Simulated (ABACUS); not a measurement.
Run report: GaAs, band-structure run (part 1 of 2)

System: GaAs (P6₃mc, 4 atoms in the cell).
Method: Kohn-Sham DFT of a periodic cell, PBE, PseudoDojo NC SR 0.4.1 PBE standard, no spin polarisation (ABACUS 3.10.1).

The structure derives from a Materials Project entry. It belongs to a series of runs on one base structure; here: bands on the converged density.

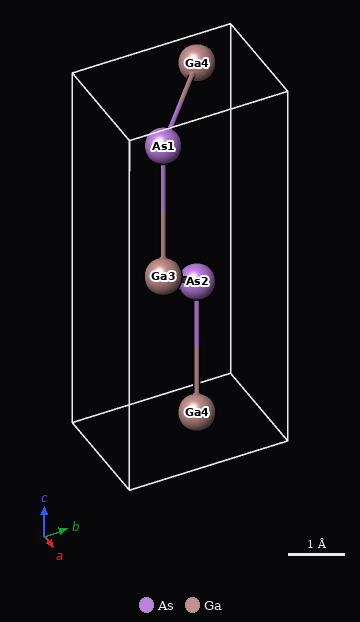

Fig. 1: The structure (ball-and-stick view of the cell of the calculation, seen slightly off an axis; atoms are numbered from 1 in the order of the input).

Results in brief:

- outcome: converged
- space group (tolerance 0.01 Å): P6₃mc (186)
- electrons treated: 56
- Fermi energy of the self-consistent step: 9.103 eV
- gap on the band path: 0.75 eV
- hardware: 4 threads of Intel Xeon (Sapphire Rapids), 16 GiB of memory available, shared host

Notes:

Settings noted for this run: bands on the converged density. The settings depart from the standard set-up of this series, which can bear on the numbers. Points of doubt noted for this run: home made orbitals.

The input:
```
INPUT_PARAMETERS
suffix              GaAs
calculation         nscf
basis_type          lcao
pseudo_dir          ./
orbital_dir         ./
symmetry            -1
dft_functional      pbe
ecutwfc             100.0
pseudo_rcut         10
nspin               1
nbands              36
ks_solver           genelpa
smearing_method     fd
smearing_sigma      0.00367493
scf_thr             1e-07
scf_nmax            100
mixing_type         broyden
mixing_beta         0.7
init_chg            file
out_band            1
```

File STRU:
```
ATOMIC_SPECIES
As 74.9216 As.upf
Ga 69.7230 Ga.upf

NUMERICAL_ORBITAL
As_confined-atom_7au_1s1p1d.orb
Ga_confined-atom_8au_1s1p1d.orb

LATTICE_CONSTANT
7.5467921916

LATTICE_VECTORS
1.0000000000 0.0000000000 0.0000000000
-0.5000000000 0.8660254038 0.0000000000
0.0000000000 0.0000000000 1.6491699096

ATOMIC_POSITIONS
Cartesian

As
0.0
2
0.5000000000 0.2886751346 1.4414007228 1 1 1
-0.0000000001 0.5773502692 0.6168157680 1 1 1

Ga
0.0
2
0.5000000000 0.2886751346 0.8245587330 1 1 1
-0.0000000001 0.5773502692 1.6491436878 1 1 1
```

File KPT:
```
K_POINTS
12
Line
0.00000000 0.00000000 0.00000000 10 // G
0.50000000 0.00000000 0.00000000 10 // M
0.33333333 0.33333333 0.00000000 10 // K
0.00000000 0.00000000 0.00000000 10 // G
0.00000000 0.00000000 0.50000000 10 // A
0.50000000 0.00000000 0.50000000 10 // L
0.33333333 0.33333333 0.50000000 10 // H
0.00000000 0.00000000 0.50000000 1 // A
0.50000000 0.00000000 0.50000000 10 // L
0.50000000 0.00000000 0.00000000 1 // M
0.33333333 0.33333333 0.00000000 10 // K
0.33333333 0.33333333 0.50000000 1 // H
```

Command:
```bash
OMP_NUM_THREADS=1 mpirun -np 4 abacus > log
```

Log:
```
ABACUS v3.10.1

               Atomic-orbital Based Ab-initio Computation at UStc

 ------------------------------------------------------------------------------------

 READING GENERAL INFORMATION
                           global_out_dir = OUT.GaAs/
                           global_in_card = INPUT
                               pseudo_dir = ./
                              orbital_dir = ./
                                    DSIZE = 4
                                    GSIZE = 1

 READING UNITCELL INFORMATION
                                    ntype = 2
                  lattice constant (Bohr) = 7.54679
              lattice constant (Angstrom) = 3.99359

 READING ATOM TYPE 1
                               atom label = As
                      L=0, number of zeta = 1
                      L=1, number of zeta = 1
                      L=2, number of zeta = 1
             number of atom for this type = 2

 READING ATOM TYPE 2
                               atom label = Ga
                      L=0, number of zeta = 1
                      L=1, number of zeta = 1
                      L=2, number of zeta = 1
             number of atom for this type = 2

                        TOTAL ATOM NUMBER = 4
CARTESIAN COORDINATES ( UNIT =       7.546792191600 Bohr ).
    atom                   x                   y                   z     mag                  vx                  vy                  vz
tauc_As1            0.5000000000        0.2886751346        1.4414007228  0.0000        0.0000000000        0.0000000000        0.0000000000
tauc_As2           -0.0000000001        0.5773502692        0.6168157680  0.0000        0.0000000000        0.0000000000        0.0000000000
tauc_Ga1            0.5000000000        0.2886751346        0.8245587330  0.0000        0.0000000000        0.0000000000        0.0000000000
tauc_Ga2           -0.0000000001        0.5773502692        1.6491436878  0.0000        0.0000000000        0.0000000000        0.0000000000

                          Volume (Bohr^3) = 613.88
                             Volume (A^3) = 90.9675

 Lattice vectors: (Cartesian coordinate: in unit of a_0)
                   +1                  +0                  +0
                 -0.5           +0.866025                  +0
                   +0                  +0            +1.64917
 Reciprocal vectors: (Cartesian coordinate: in unit of 2 pi/a_0)
                   +1            +0.57735                  -0
                   -0             +1.1547                  -0
                   +0                  -0           +0.606366
 The esolver type has been set to : ksdft_lcao

                PAO radial cut off (Bohr) = 10

 Read in pseudopotential file is As.upf
                     pseudopotential type = NC
          exchange-correlation functional = PBE
                 nonlocal core correction = 1
                        valence electrons = 15
                                     lmax = 2
                           number of zeta = 3
                     number of projectors = 6
                           L of projector = 0
                           L of projector = 0
                           L of projector = 1
                           L of projector = 1
                           L of projector = 2
                           L of projector = 2
                PAO radial cut off (Bohr) = 10

 Read in pseudopotential file is Ga.upf
                     pseudopotential type = NC
          exchange-correlation functional = PBE
                 nonlocal core correction = 1
                        valence electrons = 13
                                     lmax = 2
                           number of zeta = 3
                     number of projectors = 6
                           L of projector = 0
                           L of projector = 0
                           L of projector = 1
                           L of projector = 1
                           L of projector = 2
                           L of projector = 2
     initial pseudo atomic orbital number = 36

 SETUP THE ELECTRONS NUMBER
            electron number of element As = 15
      total electron number of element As = 30
            electron number of element Ga = 13
      total electron number of element Ga = 26
            AUTOSET number of electrons:  = 56
                           occupied bands = 28
                                   NLOCAL = 36
                                   NBANDS = 36
                                   NBANDS = 36
                                   NLOCAL = 36

%%%%%%%%%%%%%%%%%%%%%%%%%%%%%%%%%%%%%%%%%%%%%%%%%%%%%%%%%%%%%%%%%%%%%%%%%%%%%%%%%%%%%%%%%%%%%%%%%%%%%%%%%%
 Warning: the number of valence electrons in pseudopotential > 5 for As: [Ar] 3d10 4s2 4p3
 Warning: the number of valence electrons in pseudopotential > 3 for Ga: [Ar] 3d10 4s2 4p1
 Pseudopotentials with additional electrons can yield (more) accurate outcomes, but may be less efficient.
 If you're confident that your chosen pseudopotential is appropriate, you can safely ignore this warning.
%%%%%%%%%%%%%%%%%%%%%%%%%%%%%%%%%%%%%%%%%%%%%%%%%%%%%%%%%%%%%%%%%%%%%%%%%%%%%%%%%%%%%%%%%%%%%%%%%%%%%%%%%%

 SETUP THE PLANE WAVE BASIS
 energy cutoff for charge/potential (unit:Ry) = 400
            fft grid for charge/potential = [ 50, 50, 80 ]
                        fft grid division = [ 5, 5, 4 ]
        big fft grid for charge/potential = [ 10, 10, 20 ]
                                     nbxx = 500
                                     nrxx = 50000

 SETUP PLANE WAVES FOR CHARGE/POTENTIAL
                    number of plane waves = 82831
                         number of sticks = 1561

 PARALLEL PW FOR CHARGE/POTENTIAL
     PROC   COLUMNS(POT)             PW
        1            389          20707
        2            391          20707
        3            391          20709
        4            390          20708
 --------------- sum -------------------
        4           1561          82831
                            number of |g| = 3790
                                  max |g| = 576.732
                                  min |g| = 4

----------- Double Check Mixing Parameters Begin ------------
mixing_type: broyden
mixing_beta: 0.7
mixing_gg0: 1
mixing_gg0_min: 0.1
mixing_ndim: 8
----------- Double Check Mixing Parameters End ------------

 SETUP K-POINTS
                                    nspin = 1
                                   nkstot = 93
K-POINTS DIRECT COORDINATES
 KPOINTS    DIRECT_X    DIRECT_Y    DIRECT_Z  WEIGHT
       1  0.00000000  0.00000000  0.00000000  1.0000
       2  0.05000000  0.00000000  0.00000000  1.0000
       3  0.10000000  0.00000000  0.00000000  1.0000
       4  0.15000000  0.00000000  0.00000000  1.0000
       5  0.20000000  0.00000000  0.00000000  1.0000
       6  0.25000000  0.00000000  0.00000000  1.0000
       7  0.30000000  0.00000000  0.00000000  1.0000
       8  0.35000000  0.00000000  0.00000000  1.0000
       9  0.40000000  0.00000000  0.00000000  1.0000
      10  0.45000000  0.00000000  0.00000000  1.0000
      11  0.50000000  0.00000000  0.00000000  1.0000
      12  0.48333333  0.03333333  0.00000000  1.0000
      13  0.46666667  0.06666667  0.00000000  1.0000
      14  0.45000000  0.10000000  0.00000000  1.0000
      15  0.43333333  0.13333333  0.00000000  1.0000
      16  0.41666666  0.16666666  0.00000000  1.0000
      17  0.40000000  0.20000000  0.00000000  1.0000
      18  0.38333333  0.23333333  0.00000000  1.0000
      19  0.36666666  0.26666666  0.00000000  1.0000
      20  0.35000000  0.30000000  0.00000000  1.0000
      21  0.33333333  0.33333333  0.00000000  1.0000
      22  0.30000000  0.30000000  0.00000000  1.0000
      23  0.26666666  0.26666666  0.00000000  1.0000
      24  0.23333333  0.23333333  0.00000000  1.0000
      25  0.20000000  0.20000000  0.00000000  1.0000
      26  0.16666666  0.16666666  0.00000000  1.0000
      27  0.13333333  0.13333333  0.00000000  1.0000
      28  0.10000000  0.10000000  0.00000000  1.0000
      29  0.06666667  0.06666667  0.00000000  1.0000
      30  0.03333333  0.03333333  0.00000000  1.0000
[... 63 further k points ...]

           k-point number in this process = 93
       minimum distributed K point number = 93

[... K-POINTS CARTESIAN COORDINATES: 93 rows ...]

[... K-POINTS DIRECT COORDINATES: 93 rows ...]

 SETUP PLANE WAVES FOR WAVE FUNCTIONS
     energy cutoff for wavefunc (unit:Ry) = 100
              fft grid for wave functions = [ 50, 50, 80 ]
                    number of plane waves = 12385
                         number of sticks = 439

 PARALLEL PW FOR WAVE FUNCTIONS
     PROC   COLUMNS(POT)             PW
        1            110           3096
        2            110           3096
        3            109           3097
        4            110           3096
 --------------- sum -------------------
        4            439          12385

 SET NONLOCAL PSEUDOPOTENTIAL PROJECTORS
 SET NONLOCAL PSEUDOPOTENTIAL PROJECTORS
 max number of nonlocal projetors among all species is 6

 -------------------------------------------
 NONSELF-CONSISTENT
 -------------------------------------------

 SETUP SEARCHING RADIUS FOR PROGRAM TO SEARCH ADJACENT ATOMS
                  longest orb rcut (Bohr) = 8
   longest nonlocal projector rcut (Bohr) = 1.94
                     search radius (Bohr) = 19.9
              searching radius is (Bohr)) = 19.9
         searching radius unit is (Bohr)) = 7.55
                         PeriodicBoundary = 1
                        Radius(unit:lat0) = 2.63
                                   glayer = [ 5, 5, 3 ]
                             glayer_minus = [ 4, 4, 2 ]

Find the coordinate range of the input atom(unit:lat0).
                                  min_tau = [ -6, -3.18, -2.68 ]
                                  max_tau = [ 6.5, 4.04, 4.95 ]
                                BoxNumber = [ 9, 9, 5 ]

 SETUP EXTENDED REAL SPACE GRID FOR GRID INTEGRATION
                          real space grid = [ 50, 50, 80 ]
                 big cell numbers in grid = [ 10, 10, 20 ]
             meshcell numbers in big cell = [ 5, 5, 4 ]
                        extended fft grid = [ 13, 13, 13 ]
                dimension of extened grid = [ 37, 37, 47 ]
                            UnitCellTotal = 75
              Atom number in sub-FFT-grid = 4
    Local orbitals number in sub-FFT-grid = 36
                                ParaV.nnr = 10850
                                 init_chg = file
 try to read charge from file
 Read in the charge density: OUT.GaAs//GaAs-CHARGE-DENSITY.restart
```
